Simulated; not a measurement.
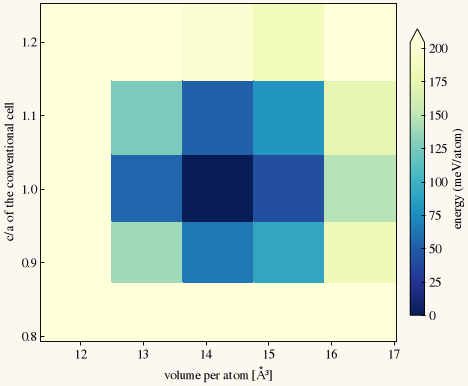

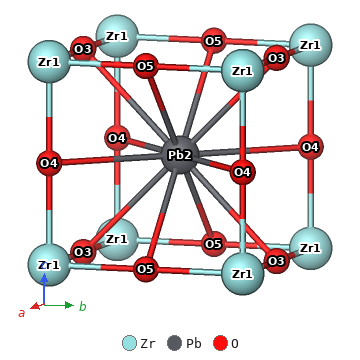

Energy landscape of ZrPbO₃ (Pm-3m, No. 221; 5 atoms in the cell). 
- The energy is mapped over volume and the cell's shape.
- First axis: volume per atom. Second axis: c/a of the conventional cell.
- Nothing is relaxed (symmetry fixes all fractional coordinates).
- The grid has 5 × 5 points.
- Points are written as (first, second).
- Energies are in meV/atom, from the lowest grid point.
- The band gap closes in part of the range.
- Level of theory: DFT PBEsol, scalar-relativistic, plane waves, PAW. Settings: cutoff 520 eV, k-mesh 8×8×8, gaussian smearing 0.05 eV, no spin polarisation.

Drawn: one coloured cell a grid point, one colour for all values above the top of the scale. The second picture is the structure at the lowest point

**Summarise what can be read from the map.**

The lowest grid point is at (14.20 Å³, 1.000). No other kind of well shows on this grid. The highest grid point, (11.93 Å³, 0.834), lies 727 meV/atom above the lowest. Round the minimum the two coordinates are nearly uncoupled.

Grid values (meV/atom):

```csv
"c/a of the conventional cell ↓, volume per atom →",11.93,13.07,14.20,15.34,16.48
1.200,616,324,199,185,245
1.095,354,126,52,80,174
1.000,262,56,0,42,147
0.913,368,139,64,91,183
0.834,727,427,294,272,324
```

Each point was launched as `dft run input.yaml --threads 1 --pin off --max-ram 2048MiB --backend cpu --events-out ev --progress --plain --runs-dir out`. Time for the 25 points that were run: 7.7 min on 1 thread of Arm Neoverse N1 (shared host).
